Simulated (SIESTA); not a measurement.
# Ge: 6 runs along one coordinate

System: Ge (12 atoms in the cell).
Method: Kohn-Sham DFT of a periodic cell, LDA, PseudoDojo 0.4 standard, converted to PSML, no spin polarisation (SIESTA 5.4.2).

The 6 runs differ only in the geometry, by an even scaling of the cell at fixed fractional positions. The structure derives from an entry of the Crystallography Open Database.

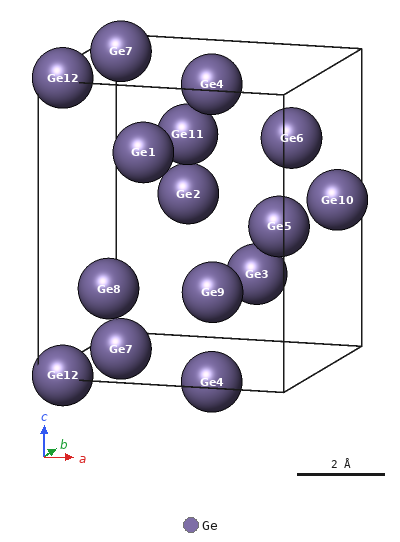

Figure 1. The structure of run 4 (spheres-only view of the cell of the calculation, seen slightly off an axis; atoms are numbered from 1 in the order of the input). An atom can appear more than once, as a periodic image.

### Input of run 4
```
SystemName                      Ge
SystemLabel                     Ge
NumberOfSpecies                 1
NumberOfAtoms                   12
%block ChemicalSpeciesLabel
  1  32 Ge
%endblock ChemicalSpeciesLabel

LatticeConstant                 1.0 Ang
%block LatticeVectors
     5.9300000000     0.0000000000     0.0000000000
     0.0000000000     5.9300000000     0.0000000000
     0.0000000000     0.0000000000     6.9800000000
%endblock LatticeVectors
AtomicCoordinatesFormat         Fractional
%block AtomicCoordinatesAndAtomicSpecies
     0.3750000000     0.1667000000     0.7500000000  1  Ge
     0.3333000000     0.8750000000     0.5000000000  1  Ge
     0.6250000000     0.8333000000     0.2500000000  1  Ge
     0.6667000000     0.1250000000     0.0000000000  1  Ge
     0.8750000000     0.3333000000     0.5000000000  1  Ge
     0.8333000000     0.6250000000     0.7500000000  1  Ge
     0.1250000000     0.6667000000     0.0000000000  1  Ge
     0.1667000000     0.3750000000     0.2500000000  1  Ge
     0.5750000000     0.4250000000     0.2500000000  1  Ge
     0.9250000000     0.9250000000     0.5000000000  1  Ge
     0.4250000000     0.5750000000     0.7500000000  1  Ge
     0.0750000000     0.0750000000     0.0000000000  1  Ge
%endblock AtomicCoordinatesAndAtomicSpecies

%block kgrid.MonkhorstPack
    4   0   0  0.0
    0   4   0  0.0
    0   0   3  0.0
%endblock kgrid.MonkhorstPack
XC.Functional                   LDA
XC.Authors                      PW92
PAO.BasisSize                   DZP
PAO.EnergyShift                 0.003 Ry
Mesh.Cutoff                     800 Ry
OccupationFunction              FD
ElectronicTemperature           0.05 eV
MaxSCFIterations                120
SCF.MustConverge                false
SCF.Mixer.Method                Pulay
SCF.Mixer.Weight                0.25
SCF.Mixer.History               8
SCF.DM.Tolerance                5.0e-05
SCF.H.Tolerance                 1.0e-03 eV
WriteForces                     true
Charge.Mulliken                 end
%block PAO.Basis
  Ge 4
  n=4 0 2
    5.960 0.000
  n=4 1 2
    8.098 0.000
  n=3 2 2
    3.189 0.000
  n=4 2 1
    8.098
%endblock PAO.Basis
```

Command:
```bash
siesta Ge.fdf > Ge.out 2>&1
```

Run 5 differs from it as follows:
```diff
-     5.9300000000     0.0000000000     0.0000000000
-     0.0000000000     5.9300000000     0.0000000000
-     0.0000000000     0.0000000000     6.9800000000
+     5.9692726677     0.0000000000     0.0000000000
+     0.0000000000     5.9692726677     0.0000000000
+     0.0000000000     0.0000000000     7.0262265127
```

### Results, with one run withheld

```csv
run,volume per atom (Å³),"free energy per atom, from the lowest run given (meV)",pressure (GPa),gap on the mesh (eV)
1,19.227,14.54,4.54,1.12
2,19.636,5.38,2.68,1.07
3,20.045,0.69,1.03,1.02
4,20.454,0.00,−0.46,0.97
5,20.863,?,?,?
6,21.272,9.03,−2.97,0.88
```

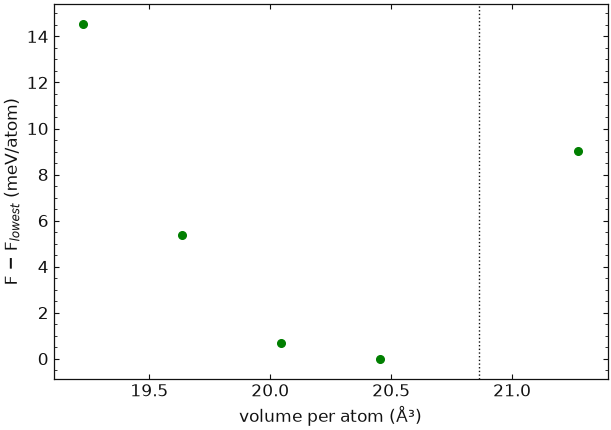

Figure 2. Free energy per atom of the runs given; the dotted line marks run 5.

What should run 5 give?

A cubic polynomial in V^(−2/3) (the Birch–Murnaghan form), fitted to the 5 runs given, misses them by under 0.01 meV per atom. With x = V^(−2/3) − 0.13524 Å⁻², it reads F = 0.33878 + 1100.5 x + 5.7476e+05 x² + 8.5463e+05 x³ (meV per atom). At run 5 it gives 2.90 meV per atom, and the run itself gives 2.91. The slope of the fit gives a pressure −dF/dV of −1.79 GPa there, and the run prints −1.79 GPa. The fit has its minimum at 20.323 Å³ per atom, where V d²F/dV² gives 72.3 GPa. Cell shape and fractional positions are held, so this is the stiffness under even scaling; the relaxed bulk modulus wasn't computed. The gap on the mesh goes, without turning, from 1.12 eV in run 1 to 0.88 eV in run 6; run 5 has 0.92 eV. These are gaps of this functional on this mesh, which can miss the band edges; they aren't the measured gap.

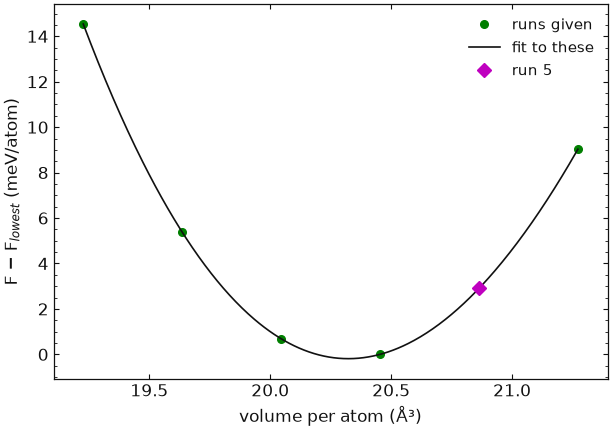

Figure 3. The fit and the withheld run.

### Some lines of the output (run 5)
```
[...]
outcell: Cell volume (Ang**3)        :    250.3600
stepf: Fermi-Dirac step function
siesta: Etot    =    -29131.706287
siesta: FreeEng =    -29131.706304
        iscf     Eharris(eV)        E_KS(eV)     FreeEng(eV)     dDmax    Ef(eV) dHmax(eV)
siesta: E_KS(eV) =           -29131.9511
siesta: E_KS - E_eggbox =    -29131.9511
siesta: Etot    =    -29131.951060
siesta: FreeEng =    -29131.951084
siesta:         Fermi =      -5.041751
siesta: Cell volume =        250.360022 Ang**3
    Orbital volume contribution        =          14.306407 eV
```

Notes: Points of doubt noted for this run: mulliken charges of long orbitals. With a small basis of atomic orbitals these values can differ much from converged plane-wave results.

Time and hardware: 6 timed runs behind this (LDA single point; inputs of 12 atoms) took 5.8 to 6.4 min of wall time each (median 6.1 min), on one thread of Arm Neoverse V2. Launch command of the longest: `siesta < Ge.fdf > Ge.out 2>&1`. The hosts were shared with other jobs, which can slow a run.
